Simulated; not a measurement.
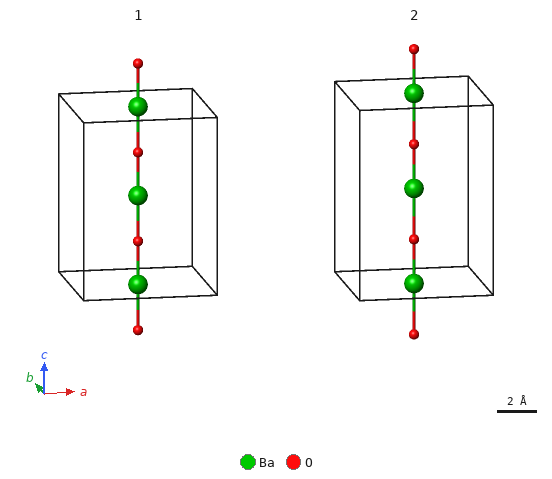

Two geometries of a wire of composition BaO, drawn at one scale. One is the start of a relaxation, the other its converged end. Style: ball-and-stick. Shown: the 2 repeat of the cell, with the vacuum cut short, slightly off an axis.

Level of theory: DFT PBE, scalar-relativistic, plane waves, PAW. Settings: plane-wave cutoff 420 eV; k-point mesh 1 × 1 × 13; occupations gaussian; smearing width 0.05 eV; collinear spin; cell relaxed at fixed a, b, alpha, beta, gamma; force threshold 0.01 eV/Å; at most 45 steps.

**Which geometry has the lower energy?**

Structure 1 is the relaxed one. Case: dimerised chain of atoms. The largest moves relative to the layer's centre, 0.050 Å, are those of Ba and O atoms. By element the largest moves are O 0.050 Å, Ba 0.050 Å. Along the periodic axis the drawn cell goes c 10.032 → 9.380 Å (−6.5 %). Among the contacts that change: Ba–O 2.684 → 2.409 Å, Ba–O 2.332 → 2.281 Å. After 6 accepted moves (7 points after the start) the energy has fallen by 0.218 eV per cell of the calculation. The largest force component goes from 0.2 to 0.0017 eV/Å. At 1 point the geometry stayed and the basis and grid were re-selected for the new cell (energy shift of 2.8 meV per cell of the calculation at most each time). The program noted that the starting moments weren't kept. Cost: 94 s on 2 threads of Arm Neoverse V1, with other jobs on the host, peak memory 0.58 GiB.
